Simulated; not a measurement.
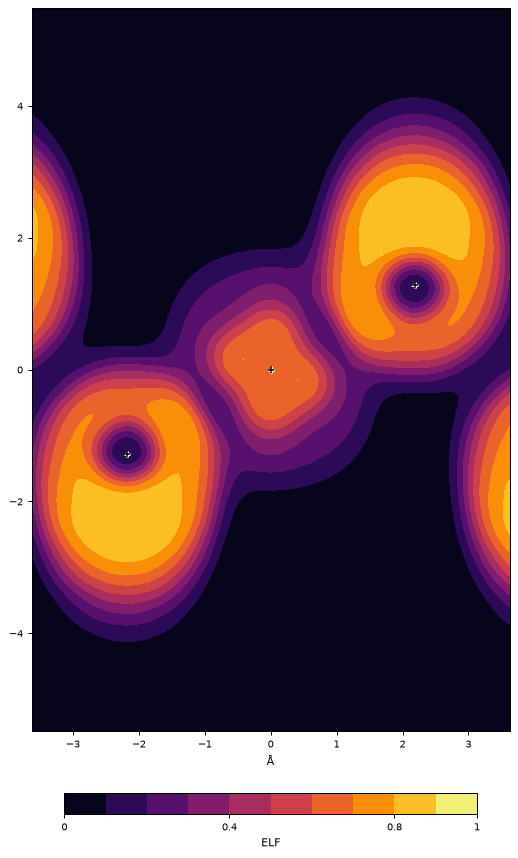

The electron localisation function on a plane through atoms (crosses mark nuclei in the plane).

These are results of DFT PBE+D3(BJ), scalar-relativistic, plane waves, PAW, not measurements.

Candidates:
A. TaW11Se24 (cell charge +1, with a compensating background) (cell with a defect), a = 9.60 Å, b = 9.60 Å, c = 9.60 Å, α = 72.58°, β = 72.58°, γ = 72.58°. 
B. PtSe2 (slab), a = 3.78 Å, b = 3.78 Å, c = 32.00 Å, α = 90.00°, β = 90.00°, γ = 120.00°. Changed on purpose from its base cell (biaxial strain +0.020, atoms relaxed).

### Which system is this?

Candidate B: PtSe2 on the (110) plane of the calculation cell, a cut from vacuum to vacuum, which holds Pt and Se. Pt–Se (2.53 Å): the ELF is about 0.50 at the midpoint.

Time and hardware: of two timed runs behind this (PBE+D3(BJ) relaxation), the shorter took 23 s of wall time and the longer 2.1 min, on 2 to 4 threads of Intel Xeon 6975P-C (Granite Rapids) or Intel Xeon Platinum 8488C (Sapphire Rapids). Shared hosts; development build.
